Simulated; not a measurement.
# Calculations on Cu₃Sn

## 1. Vibrations

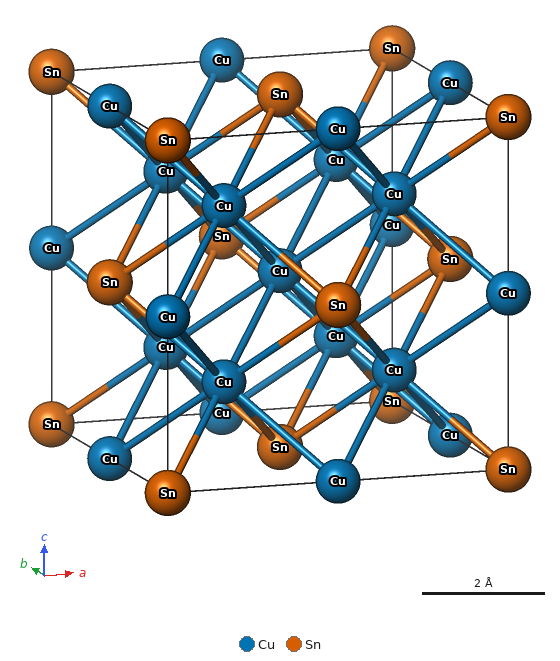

Lattice vibrations of a crystal of Cu₃Sn relaxed at 8 GPa, space group Fm-3m (No. 225), at the zone centre. A ball-and-stick model of the conventional cell (4 times the calculation's cell), seen slightly off an axis. Lengths and directions refer to the drawn axes.

These are results of DFT PBEsol, scalar-relativistic, plane waves, PAW, not measurements. (plane-wave cutoff 420 eV; k-point mesh 12 × 12 × 12; occupations fermi dirac; smearing width 0.15 eV; target pressure 8 GPa; no spin polarisation)

The frequencies depend somewhat on the k-mesh and the smearing.

> Which optical modes does it have, at what frequencies, and is it stable there?

The calculation's cell holds 4 atoms, so there are 9 optical modes, in 3 levels. The optical modes span 2T₁u + T₂g. No level is unstable.

```tsv
level	symmetry	frequency (cm⁻¹)	activity
1	T₁u	147	infrared-active
2	T₂g	154	Raman-active
3	T₁u	212	infrared-active
```

In this calculation the crystal has no gap, so free carriers would screen its infrared response.

The modes drawn as arrows (one member of each degenerate set):

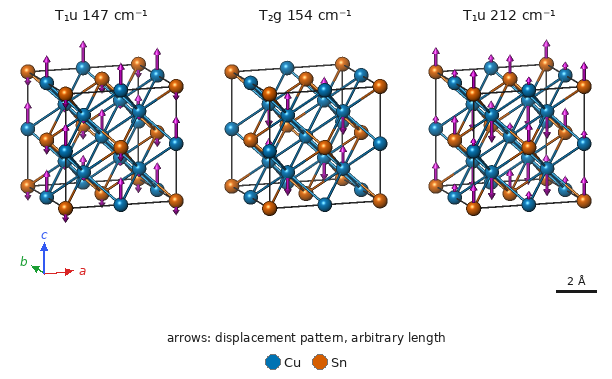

## 2. One mode

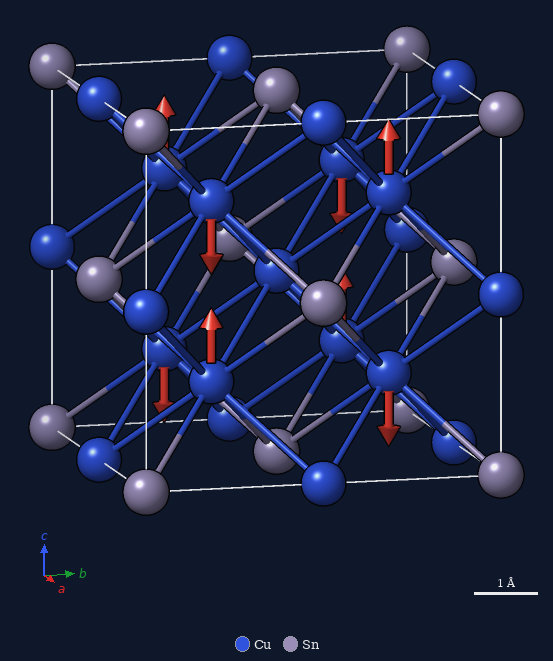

One vibrational mode of crystalline Cu3Sn relaxed at 15 GPa at the zone centre. The red arrows give the relative displacements of the atoms. The picture is a ball-and-stick view of the conventional cell (4 times the calculation's cell), seen slightly off an axis. Lengths and directions refer to the drawn axes.

Theory: DFT PBEsol, scalar-relativistic, plane waves, PAW. Set-up: plane-wave cutoff 420 eV; k-point mesh 12 × 12 × 12; occupations fermi dirac; smearing width 0.15 eV; target pressure 15 GPa; no spin polarisation.

The frequencies depend somewhat on the k-mesh and the smearing.

### Give the symmetry, activity and frequency of this mode.

This is the T₂g mode (triply degenerate; one member of the set is drawn) at 169 cm⁻¹, optical level 2 of 3, counted from below, Raman-active by symmetry. The Cu (4b) and Sn atoms stay at rest; atoms of one kind move against one another, with no net shift of their sublattice.

## 3. One mode

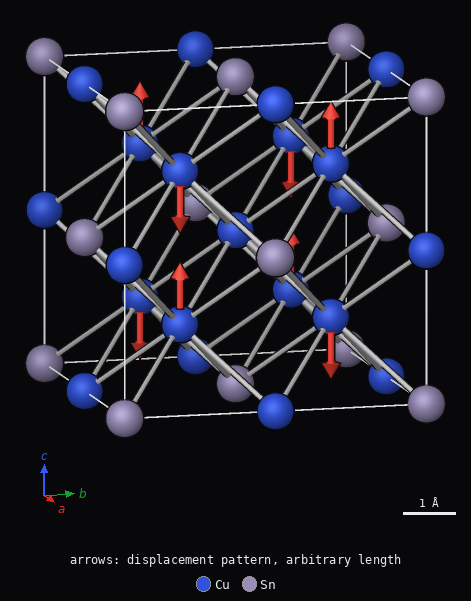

One vibrational mode of solid Cu3Sn relaxed at 3 GPa at the zone centre. The red arrows give the relative displacements of the atoms. Style: ball-and-stick. Shown: the conventional cell (4 times the calculation's cell), slightly off an axis. Lengths and directions refer to the drawn axes.

All numbers below come from DFT PBEsol, scalar-relativistic, plane waves, PAW. (plane-wave cutoff 420 eV; k-point mesh 12 × 12 × 12; occupations fermi dirac; smearing width 0.15 eV; target pressure 3 GPa; no spin polarisation)

The frequencies depend somewhat on the k-mesh and the smearing.

Q: What mode is this, and where does it lie in the spectrum?

A: This is the T₂g mode (triply degenerate; one member of the set is drawn) at 4.22 THz, optical level 2 of 3, counted from below, Raman-active by symmetry. The Cu (4b) and Sn atoms stay at rest; atoms of one kind move against one another, with no net shift of their sublattice.

Time and hardware: 3 timed runs behind this (PBEsol phonon) took 2.4 to 3 min of wall time each, on one thread of Intel Xeon Platinum 8488C (Sapphire Rapids). Launch command: `dft run input.yaml --threads 1 --pin off --max-ram 3072MiB --backend cpu --events-out ev --progress --plain --runs-dir out`. The hosts were shared with other jobs. The program was a development build.
